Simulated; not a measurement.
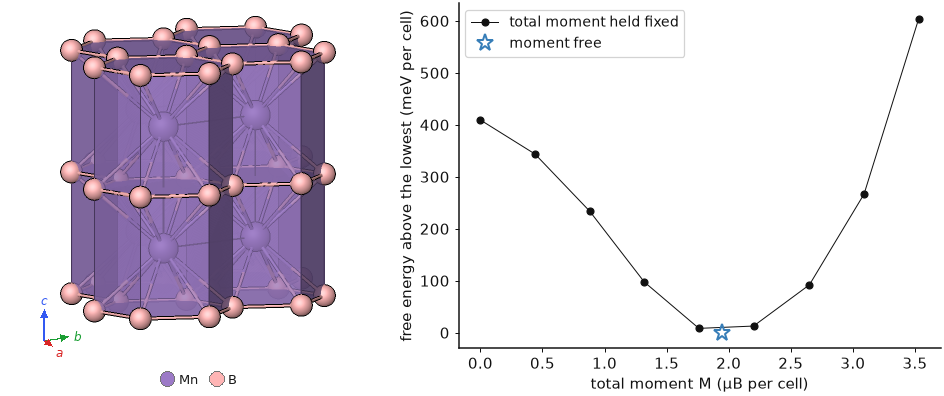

Beside the plot: the structure in its conventional cell.

Fixed-spin-moment scan.
MnB2 (P6/mmm, 3 atoms in the cell); the program, DFT, PBE, PAW, plane waves, scalar-relativistic; cutoff 420 eV, 9×9×8 k-mesh, Fermi–Dirac smearing of 0.1 eV, collinear spins.

Which total moment is preferred in this cell?

Among the held moments the energy is lowest at M = 1.8 μB. The best free run ends at M = 1.9 μB, at or below every held value. Antiparallel orders weren't tried, and these are the states found from these starts; lower ones may exist.

How far does the point at M = 0 lie above the minimum?

About 410 meV per cell. That run is non-magnetic, so this is the energy of forming the moments.

Time and hardware: 11 timed runs behind this (inputs of 3 atoms) took 0.81 to 2.7 s of wall time each (median 1.5 s), on 2 threads (processor not recorded). The program was a development build.
